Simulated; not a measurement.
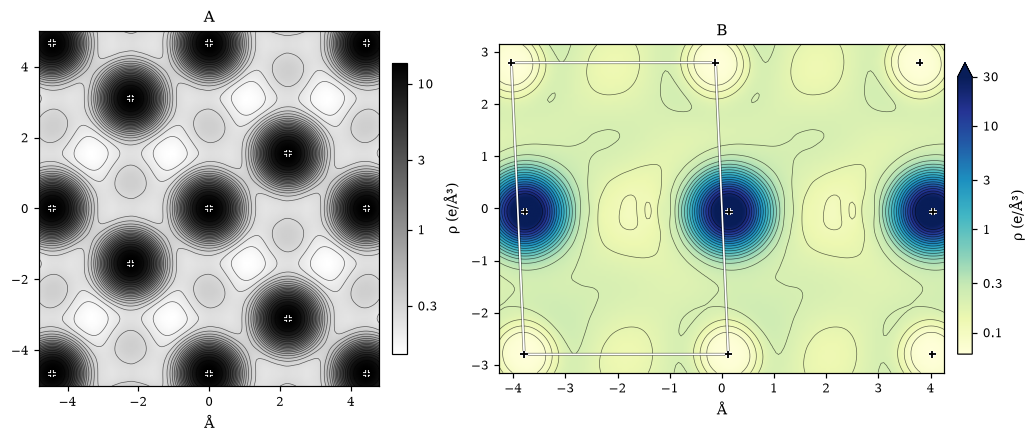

The valence electron density of 2 systems, each on a plane through atoms (crosses mark nuclei in the plane).

Method: DFT PBEsol, scalar-relativistic, plane waves, PAW.

System 1: Al₃Cu, the (011̄) plane of the conventional cell. Space group P1; a structure from a database of computed crystals, not necessarily the ambient phase; changed on purpose from its base cell (all atoms moved at random, cell strained at random); not relaxed (largest force 1.0 eV/Å); computed pressure about −3 GPa in this cell; computed without spin polarisation.

```
CELL_PARAMETERS angstrom
-0.04383 3.91246 0.07848
3.95048 -0.04383 0.01939
-0.01939 -0.07848 -4.00456
ATOMIC_POSITIONS crystal
Al 0.50252 0.00971 0.49593
Al 0.99694 0.49702 0.52116
Al 0.47062 0.49110 0.98788
Cu 0.02992 0.00218 0.99503
```

System 2: Pd, the (110) plane of the conventional cell. Space group P6₃/mmc; a cell that goes back to a database of computed crystals (as listed there, or changed since), not necessarily the ambient phase; computed pressure about 10 GPa in this cell.

```xyz
4
Lattice="2.6931 0.0000 0.0000 -1.3466 2.3323 0.0000 0.0000 0.0000 8.8871" Properties=species:S:1:pos:R:3 pbc="T T T"
Pd    0.0000    0.0000    0.0000
Pd    0.0000    1.5549    2.2218
Pd    0.0000    0.0000    4.4435
Pd    1.3466    0.7774    6.6653
```

Question: Match each panel to its system.

Answer: Panel A is system 2, Pd: the plane holds Pd. Pd–Pd (2.71 Å): ρ at the midpoint is about 0.33 e/Å³. Panel B is system 1, Al₃Cu: the plane holds Al and Cu.

Timing: of two timed runs behind this (inputs of 4 atoms), the shorter took 29 s of wall time and the longer 31 s, on one thread of Intel Xeon 6975P-C (Granite Rapids), where recorded. Among them: PBEsol single point, 31 s. Launch command of the longer: `dft run input.yaml --threads 1 --pin off --max-ram 1331MiB --backend cpu --events-out ev --progress --plain --runs-dir out`. Some hosts were shared, and the program was a development build.
